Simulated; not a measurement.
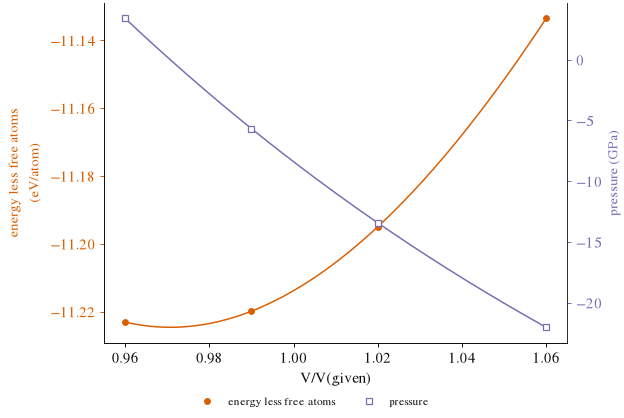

The plot gives the computed energy less free atoms and pressure against V/V(given) for Ta₂C, space group P-3m1 (No. 164).

Cell as given: a = 3.106 Å, b = 3.106 Å, c = 4.946 Å, α = 90.00°, β = 90.00°, γ = 120.00°; 3 atoms.

Method: periodic Kohn-Sham DFT of a crystal at fixed atoms, scaled to the stated factor times the given cell; pressure positive in compression, energy less spherical unpolarised free atoms. Level: LDA.

method all-electron LAPW; relativity scalar; k mesh 15×15×8; occupations Fermi–Dirac; smearing width 0.03 eV; basis error target 1 (meV/atom); nucleus Gaussian.

V(given) is 13.77 Å³/atom.

Give the values behind the plot as a table.

| V/V(given) | energy less free atoms (eV/atom) | pressure (GPa) |
| --- | --- | --- |
| 0.96 | −11.2231 | 3.4 |
| 0.99 | −11.2199 | −5.7 |
| 1.02 | −11.1950 | −13.4 |
| 1.06 | −11.1335 | −22.0 |

Limits of the calculation: no spin-orbit coupling on heavy atoms; the atomic fractions, and in a volume scan the shape, are frozen while scaling, which makes layered, chain and framework solids too stiff.

Timing: 4 timed runs behind this (inputs of 3 atoms) needed 3.3 to 3.5 min of wall time each, on one thread of Arm Neoverse V1. Launch command: `dft run input.yaml --threads 1 --pin off --max-ram 4096MiB --backend cpu --events-out ev --progress --plain --runs-dir out`. The hosts were shared with other jobs. The program was a development build.
